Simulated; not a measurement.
Take the following structure.

Space group F-43m (No. 216). a = 4.223 Å, b = 4.223 Å, c = 4.223 Å, α = 90.00°, β = 90.00°, γ = 90.00°
| atom | site | symmetry | x | y | z |
| --- | --- | --- | --- | --- | --- |
| Fe | 4a | -43m | 0.0000 | 0.0000 | 0.0000 |
| N | 4c | -43m | 0.2500 | 0.7500 | 0.7500 |

> Give a crystallographic description of this input.

The stoichiometry is FeN. The lattice is face-centred cubic and the space group F-43m (No. 216). In terms of structure types, this is zinc blende (sphalerite type). Content of the cell: 4 Fe, 4 N (Z = 4). Each Fe has four N in a tetrahedral arrangement at 1.83 Å. The N atoms are each bonded to four Fe in a tetrahedral arrangement at 1.83 Å. The bonds build a three-dimensional framework.

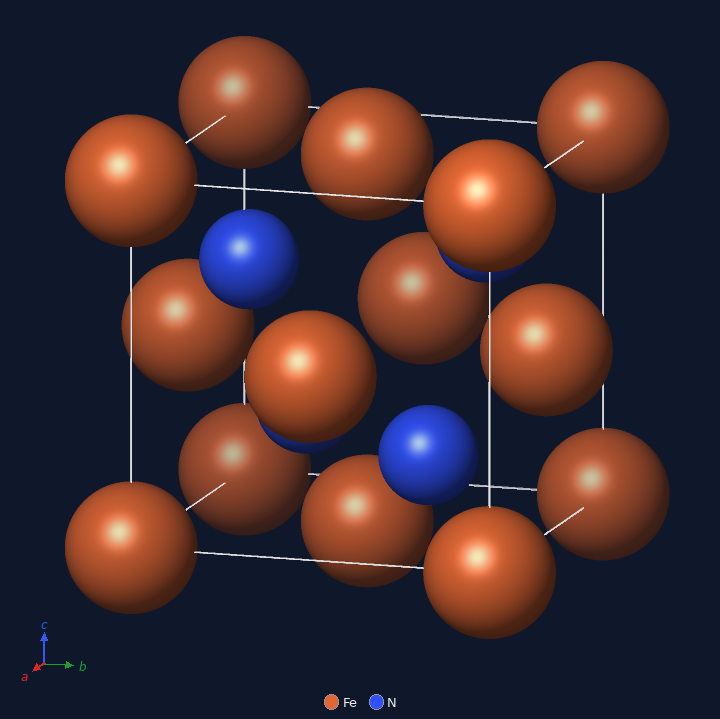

Drawn in the spheres-only manner and seen slightly off an axis. Thin lines show the conventional unit cell, with boundary atoms drawn in all their periodic places.

The cell started as a structure as deposited in the Crystallography Open Database. It is drawn as it came out of a relaxation with the program, DFT PBE, scalar-relativistic, plane waves, PAW.

A run of the PBE cell relaxation behind this (2 atoms in its input) took 28 s of wall time on one thread of Arm Neoverse V1. Command: `dft run input.yaml --threads 1 --pin off --max-ram 2560MiB --backend cpu --events-out ev --progress --plain --runs-dir out`. The host was shared, and the program was a development build.
